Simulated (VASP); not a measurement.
# Electronic-structure run of Sb$_{2}$Ru (part 2 of 3)

Continued. System: Sb$_{2}$Ru (6 atoms in the cell). Method: Kohn-Sham DFT of a periodic cell, PBE, spin-orbit coupling, VASP PAW PBE potentials, recommended, no spin polarisation (VASP 6.6.1); cutoff 520 eV, 4×4×6 k-mesh, methfessel-paxton of 0.1 eV. The structure derives from an entry of the Crystallography Open Database.

Geometry of the input (Å; fractional positions):
```
5.9564  -0.0000  0.0000
0.0000  6.6606  0.0000
0.0000  0.0000  3.1761
Sb 0.1824  0.3570  1.0000
Sb 0.8176  0.6430  0.0000
Sb 0.6824  0.1430  0.5000
Sb 0.3176  0.8570  0.5000
Ru 0.0000  0.0000  0.0000
Ru 0.5000  0.5000  0.5000
```

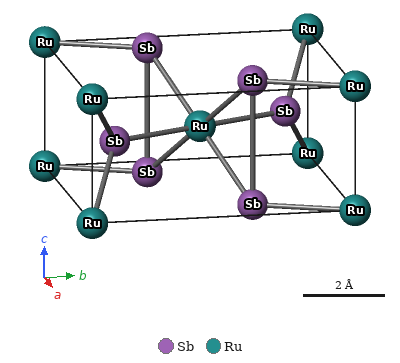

*The structure as given in the input (ball-and-stick view of the cell of the calculation, seen slightly off an axis).*

**Parts of OUTCAR, continued**
```
 k-point     3 :       0.5000    0.0000    0.0000
  band No.  band energies     occupation
      1     -34.7207      1.00000
      2     -34.7207      1.00000
      3     -34.7207      1.00000
      4     -34.7207      1.00000
      5     -31.5243      1.00000
      6     -31.5243      1.00000
      7     -31.5243      1.00000
      8     -31.5243      1.00000
      9     -31.3658      1.00000
     10     -31.3658      1.00000
     11     -31.3658      1.00000
     12     -31.3658      1.00000
     13      -1.7388      1.00000
     14      -1.7388      1.00000
     15      -1.7388      1.00000
     16      -1.7388      1.00000
     17       0.1929      1.00000
     18       0.1929      1.00000
     19       0.1929      1.00000
     20       0.1929      1.00000
     21       4.0991      1.00000
     22       4.0991      1.00000
     23       4.0991      1.00000
     24       4.0991      1.00000
     25       6.5701      1.00000
     26       6.5701      1.00000
     27       6.5701      1.00000
     28       6.5701      1.00000
     29       6.7722      1.00000
     30       6.7722      1.00000
     31       6.7722      1.00000
     32       6.7722      1.00000
     33       7.7750      1.00000
     34       7.7750      1.00000
     35       7.7750      1.00000
     36       7.7750      1.00000
     37       8.0050      1.00000
     38       8.0050      1.00000
     39       8.0050      1.00000
     40       8.0050      1.00000
     41       8.8979      1.00000
     42       8.8979      1.00000
     43       8.8979      1.00000
     44       8.8979      1.00000
     45       8.9303      1.00000
     46       8.9303      1.00000
     47       8.9303      1.00000
     48       8.9303      1.00000
     49      12.4722      0.00000
     50      12.4722      0.00000
     51      12.4722      0.00000
     52      12.4722      0.00000
     53      13.6257      0.00000
     54      13.6257      0.00000
     55      13.6257      0.00000
     56      13.6257      0.00000
     57      13.9862      0.00000
     58      13.9862      0.00000
     59      13.9862      0.00000
     60      13.9862      0.00000

 k-point     4 :       0.0000    0.2500    0.0000
  band No.  band energies     occupation
      1     -34.7214      1.00000
      2     -34.7214      1.00000
      3     -34.7200      1.00000
      4     -34.7200      1.00000
      5     -31.5249      1.00000
      6     -31.5249      1.00000
      7     -31.5237      1.00000
      8     -31.5237      1.00000
      9     -31.3670      1.00000
     10     -31.3670      1.00000
     11     -31.3646      1.00000
     12     -31.3646      1.00000
     13      -2.5445      1.00000
     14      -2.5445      1.00000
     15      -1.1531      1.00000
     16      -1.1531      1.00000
     17       0.4714      1.00000
     18       0.4714      1.00000
     19       0.6638      1.00000
     20       0.6638      1.00000
     21       3.9337      1.00000
     22       3.9337      1.00000
     23       5.0785      1.00000
     24       5.0785      1.00000
     25       5.3638      1.00000
     26       5.3638      1.00000
     27       5.8738      1.00000
     28       5.8738      1.00000
     29       6.3204      1.00000
     30       6.3204      1.00000
     31       7.3755      1.00000
     32       7.3755      1.00000
     33       7.4067      1.00000
     34       7.4067      1.00000
     35       7.9345      1.00000
     36       7.9345      1.00000
     37       7.9690      1.00000
     38       7.9690      1.00000
     39       8.0198      1.00000
     40       8.0198      1.00000
     41       8.8478      1.00000
     42       8.8478      1.00000
     43       8.9202      1.00000
     44       8.9202      1.00000
     45       9.0114      1.00000
     46       9.0114      1.00000
     47       9.0644      1.00000
     48       9.0644      1.00000
     49      11.5590     -0.00000
     50      11.5590     -0.00000
     51      12.0541      0.00000
     52      12.0541      0.00000
     53      12.5180      0.00000
     54      12.5180      0.00000
     55      13.2119      0.00000
     56      13.2119      0.00000
     57      13.6123      0.00000
     58      13.6123      0.00000
     59      14.2734      0.00000
     60      14.2734      0.00000

 k-point     5 :       0.2500    0.2500    0.0000
  band No.  band energies     occupation
      1     -34.7212      1.00000
      2     -34.7212      1.00000
      3     -34.7202      1.00000
      4     -34.7202      1.00000
      5     -31.5247      1.00000
      6     -31.5247      1.00000
      7     -31.5239      1.00000
      8     -31.5239      1.00000
      9     -31.3666      1.00000
     10     -31.3666      1.00000
     11     -31.3650      1.00000
     12     -31.3650      1.00000
     13      -2.2862      1.00000
     14      -2.2862      1.00000
     15      -1.0570      1.00000
     16      -1.0570      1.00000
     17      -0.1213      1.00000
     18      -0.1213      1.00000
     19       0.3842      1.00000
     20       0.3842      1.00000
     21       4.3835      1.00000
     22       4.3835      1.00000
     23       4.8774      1.00000
     24       4.8774      1.00000
     25       5.3171      1.00000
     26       5.3171      1.00000
     27       6.4006      1.00000
     28       6.4006      1.00000
     29       6.7813      1.00000
     30       6.7813      1.00000
     31       7.2856      1.00000
     32       7.2856      1.00000
     33       7.5024      1.00000
     34       7.5024      1.00000
     35       7.8772      1.00000
     36       7.8772      1.00000
     37       7.9329      1.00000
     38       7.9329      1.00000
     39       8.0254      1.00000
     40       8.0254      1.00000
     41       8.5799      1.00000
     42       8.5799      1.00000
     43       8.9053      1.00000
     44       8.9053      1.00000
     45       8.9498      1.00000
     46       8.9498      1.00000
     47       9.0491      1.00000
     48       9.0491      1.00000
     49      11.8851      0.00000
     50      11.8851      0.00000
     51      12.3564      0.00000
     52      12.3564      0.00000
     53      12.6118      0.00000
     54      12.6118      0.00000
     55      12.9684      0.00000
     56      12.9684      0.00000
     57      14.0811      0.00000
     58      14.0811      0.00000
     59      14.5852      0.00000
     60      14.5852      0.00000

 [... the levels of 18 k-points are left out ...]

 k-point    24 :       0.5000    0.2500    0.3333
  band No.  band energies     occupation
      1     -34.7386      1.00000
      2     -34.7386      1.00000
      3     -34.7385      1.00000
      4     -34.7385      1.00000
      5     -31.5615      1.00000
      6     -31.5615      1.00000
      7     -31.5609      1.00000
      8     -31.5609      1.00000
      9     -31.3721      1.00000
     10     -31.3721      1.00000
     11     -31.3717      1.00000
     12     -31.3717      1.00000
     13      -0.2746      1.00000
     14      -0.2746      1.00000
     15      -0.2743      1.00000
     16      -0.2743      1.00000
     17       1.2924      1.00000
     18       1.2924      1.00000
     19       1.3089      1.00000
     20       1.3089      1.00000
     21       5.1496      1.00000
     22       5.1496      1.00000
     23       5.2155      1.00000
     24       5.2155      1.00000
     25       5.8280      1.00000
     26       5.8280      1.00000
     27       5.8491      1.00000
     28       5.8491      1.00000
     29       6.2969      1.00000
     30       6.2969      1.00000
     31       6.3051      1.00000
     32       6.3051      1.00000
     33       7.3835      1.00000
     34       7.3835      1.00000
     35       7.3966      1.00000
     36       7.3966      1.00000
     37       7.5970      1.00000
     38       7.5970      1.00000
     39       7.7025      1.00000
     40       7.7025      1.00000
     41       8.1757      1.00000
     42       8.1757      1.00000
     43       8.1948      1.00000
     44       8.1948      1.00000
     45       9.0076      1.00000
     46       9.0076      1.00000
     47       9.0385      1.00000
     48       9.0385      1.00000
     49      10.5271     -0.00000
     50      10.5271     -0.00000
     51      10.5627     -0.00000
     52      10.5627     -0.00000
     53      11.8766      0.00000
     54      11.8766      0.00000
     55      11.9359      0.00000
     56      11.9359      0.00000
     57      12.6767      0.00000
     58      12.6767      0.00000
     59      12.7069      0.00000
     60      12.7069      0.00000

 [... further k-points ...]

 [bands above 60 left out]

------------------------ aborting loop because EDIFF is reached ----------------------------------------

  FORCE on cell =-STRESS in cart. coord.  units (eV):
  Direction    XX          YY          ZZ          XY          YZ          ZX
  --------------------------------------------------------------------------------------
  -------------------------------------------------------------------------------------
  Total        4.1399074      4.0454702      3.6818580      0.0000000      0.0000000      0.0000000
  in kB       52.6396019     51.4388173     46.8154285      0.0000000      0.0000000      0.0000000
  external PRESSURE =      50.2979493 kB  Pullay stress =       0.0000000 kB

 VOLUME and BASIS-vectors are now :
 -----------------------------------------------------------------------------
  energy-cutoff  :      520.00
  volume of cell :      126.01
      direct lattice vectors                 reciprocal lattice vectors
     5.956449924  0.000000000  0.000000000     0.167885236  0.000000000  0.000000000
     0.000000000  6.660593290  0.000000000     0.000000000  0.150136776  0.000000000
     0.000000000  0.000000000  3.176056365     0.000000000  0.000000000  0.314855873

 POSITION                                       TOTAL-FORCE (eV/Angst)
 -----------------------------------------------------------------------------------
      1.08668      2.37816      0.00000        -0.070655      0.017667      0.000000
      4.86977      4.28243      0.00000         0.070655     -0.017667      0.000000
      4.06490      0.95214      1.58803        -0.070655     -0.017667     -0.000000
      1.89155      5.70846      1.58803         0.070655      0.017667      0.000000
      0.00000      0.00000      0.00000         0.000000      0.000000      0.000000
      2.97822      3.33030      1.58803         0.000000      0.000000      0.000000
 -----------------------------------------------------------------------------------
    total drift:                                0.000000     -0.000000     -0.000000

  FREE ENERGIE OF THE ION-ELECTRON SYSTEM (eV)
  ---------------------------------------------------
  free  energy   TOTEN  =       -36.8564214601 eV

  energy  without entropy=      -36.8561495801  energy(sigma->0) =      -36.85633083

 Spin-Orbit-Coupling matrix elements

 Ion:    1  E_soc:     -0.1244469
 l=   1
     0.0000000    -0.0209943    -0.0199458
    -0.0209943     0.0000000    -0.0202892
    -0.0199458    -0.0202892     0.0000000
 l=   2
     0.0000000    -0.0000606     0.0000000    -0.0000813    -0.0003145
    -0.0000606     0.0000000    -0.0001821    -0.0000493    -0.0000616
     0.0000000    -0.0001821     0.0000000    -0.0001986     0.0000000
    -0.0000813    -0.0000493    -0.0001986     0.0000000    -0.0000463
    -0.0003145    -0.0000616     0.0000000    -0.0000463     0.0000000
 l=   3
     0.0000000     0.0000000     0.0000000     0.0000000     0.0000000     0.0000000     0.0000000
     0.0000000     0.0000000     0.0000000     0.0000000     0.0000000     0.0000000     0.0000000
     0.0000000     0.0000000     0.0000000     0.0000000     0.0000000     0.0000000     0.0000000
     0.0000000     0.0000000     0.0000000     0.0000000     0.0000000     0.0000000     0.0000000
     0.0000000     0.0000000     0.0000000     0.0000000     0.0000000     0.0000000     0.0000000
     0.0000000     0.0000000     0.0000000     0.0000000     0.0000000     0.0000000     0.0000000
     0.0000000     0.0000000     0.0000000     0.0000000     0.0000000     0.0000000     0.0000000

 Ion:    2  E_soc:     -0.1244469
 l=   1
     0.0000000    -0.0209943    -0.0199458
    -0.0209943     0.0000000    -0.0202892
    -0.0199458    -0.0202892     0.0000000
 l=   2
     0.0000000    -0.0000606     0.0000000    -0.0000813    -0.0003145
    -0.0000606     0.0000000    -0.0001821    -0.0000493    -0.0000616
     0.0000000    -0.0001821     0.0000000    -0.0001986     0.0000000
    -0.0000813    -0.0000493    -0.0001986     0.0000000    -0.0000463
    -0.0003145    -0.0000616     0.0000000    -0.0000463     0.0000000
 l=   3
     0.0000000     0.0000000     0.0000000     0.0000000     0.0000000     0.0000000     0.0000000
     0.0000000     0.0000000     0.0000000     0.0000000     0.0000000     0.0000000     0.0000000
     0.0000000     0.0000000     0.0000000     0.0000000     0.0000000     0.0000000     0.0000000
     0.0000000     0.0000000     0.0000000     0.0000000     0.0000000     0.0000000     0.0000000
     0.0000000     0.0000000     0.0000000     0.0000000     0.0000000     0.0000000     0.0000000
     0.0000000     0.0000000     0.0000000     0.0000000     0.0000000     0.0000000     0.0000000
     0.0000000     0.0000000     0.0000000     0.0000000     0.0000000     0.0000000     0.0000000

 Ion:    3  E_soc:     -0.1244469
 l=   1
     0.0000000    -0.0209943    -0.0199458
    -0.0209943     0.0000000    -0.0202892
    -0.0199458    -0.0202892     0.0000000
 l=   2
     0.0000000    -0.0000606     0.0000000    -0.0000813    -0.0003145
    -0.0000606     0.0000000    -0.0001821    -0.0000493    -0.0000616
     0.0000000    -0.0001821     0.0000000    -0.0001986     0.0000000
    -0.0000813    -0.0000493    -0.0001986     0.0000000    -0.0000463
    -0.0003145    -0.0000616     0.0000000    -0.0000463     0.0000000
 l=   3
     0.0000000     0.0000000     0.0000000     0.0000000     0.0000000     0.0000000     0.0000000
     0.0000000     0.0000000     0.0000000     0.0000000     0.0000000     0.0000000     0.0000000
     0.0000000     0.0000000     0.0000000     0.0000000     0.0000000     0.0000000     0.0000000
     0.0000000     0.0000000     0.0000000     0.0000000     0.0000000     0.0000000     0.0000000
     0.0000000     0.0000000     0.0000000     0.0000000     0.0000000     0.0000000     0.0000000
     0.0000000     0.0000000     0.0000000     0.0000000     0.0000000     0.0000000     0.0000000
     0.0000000     0.0000000     0.0000000     0.0000000     0.0000000     0.0000000     0.0000000

 Ion:    4  E_soc:     -0.1244469
 l=   1
     0.0000000    -0.0209943    -0.0199458
    -0.0209943     0.0000000    -0.0202892
    -0.0199458    -0.0202892     0.0000000
 l=   2
     0.0000000    -0.0000606     0.0000000    -0.0000813    -0.0003145
    -0.0000606     0.0000000    -0.0001821    -0.0000493    -0.0000616
     0.0000000    -0.0001821     0.0000000    -0.0001986     0.0000000
    -0.0000813    -0.0000493    -0.0001986     0.0000000    -0.0000463
    -0.0003145    -0.0000616     0.0000000    -0.0000463     0.0000000
 l=   3
     0.0000000     0.0000000     0.0000000     0.0000000     0.0000000     0.0000000     0.0000000
     0.0000000     0.0000000     0.0000000     0.0000000     0.0000000     0.0000000     0.0000000
     0.0000000     0.0000000     0.0000000     0.0000000     0.0000000     0.0000000     0.0000000
     0.0000000     0.0000000     0.0000000     0.0000000     0.0000000     0.0000000     0.0000000
     0.0000000     0.0000000     0.0000000     0.0000000     0.0000000     0.0000000     0.0000000
     0.0000000     0.0000000     0.0000000     0.0000000     0.0000000     0.0000000     0.0000000
     0.0000000     0.0000000     0.0000000     0.0000000     0.0000000     0.0000000     0.0000000

 Ion:    5  E_soc:     -0.2714141
 l=   1
     0.0000000    -0.0361897    -0.0365455
    -0.0361897     0.0000000    -0.0367425
    -0.0365455    -0.0367425     0.0000000
 l=   2
     0.0000000    -0.0013753     0.0000000    -0.0016945    -0.0068688
    -0.0013753     0.0000000    -0.0065864    -0.0013167    -0.0015717
     0.0000000    -0.0065864     0.0000000    -0.0054346     0.0000000
    -0.0016945    -0.0013167    -0.0054346     0.0000000    -0.0013814
    -0.0068688    -0.0015717     0.0000000    -0.0013814     0.0000000
 l=   3
     0.0000000     0.0000000     0.0000000     0.0000000     0.0000000     0.0000000     0.0000000
     0.0000000     0.0000000     0.0000000     0.0000000     0.0000000     0.0000000     0.0000000
     0.0000000     0.0000000     0.0000000     0.0000000     0.0000000     0.0000000     0.0000000
     0.0000000     0.0000000     0.0000000     0.0000000     0.0000000     0.0000000     0.0000000
     0.0000000     0.0000000     0.0000000     0.0000000     0.0000000     0.0000000     0.0000000
     0.0000000     0.0000000     0.0000000     0.0000000     0.0000000     0.0000000     0.0000000
     0.0000000     0.0000000     0.0000000     0.0000000     0.0000000     0.0000000     0.0000000
```

Time and hardware: the PBE band structure with spin-orbit coupling behind this (6 atoms in its input) needed 17 min on 2 MPI ranks of AMD EPYC 9R45 (Zen 5). Command: `mpirun -np 2 vasp_ncl > vasp.out`. The host was shared, so the time is rough.
